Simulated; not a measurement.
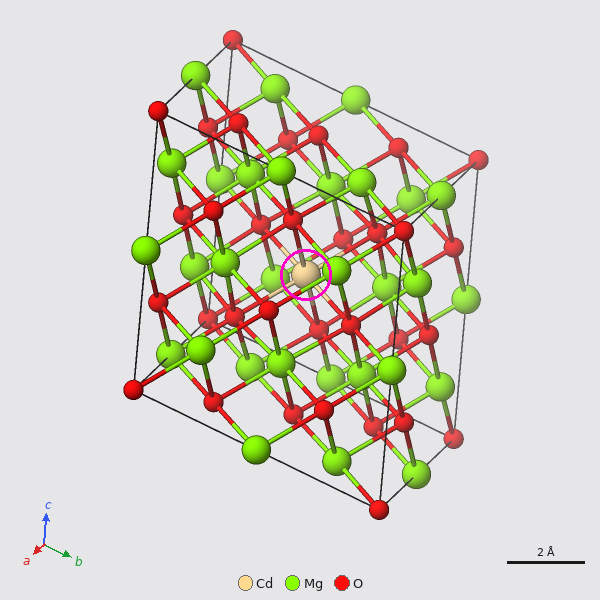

View slightly off an axis, drawn as a ball-and-stick model. The parallelepiped is the supercell. The host is MgO, in a cell of 32 sites, and the cell is neutral. A ring marks the defect's site.

Where does the cell differ from the host, and how?

Answer. Cadmium on a magnesium site (a substitutional impurity). It is bonded to six O in an octahedral arrangement at about 2.2 Å.

The atoms were relaxed in the host's cell with DFT PBE, scalar-relativistic, plane waves, PAW.

The PBE relaxation behind this took 62 s (wall time) on 4 threads of Intel Xeon at 2.5 GHz (Skylake/Cascade Lake). Shared machine; development build.
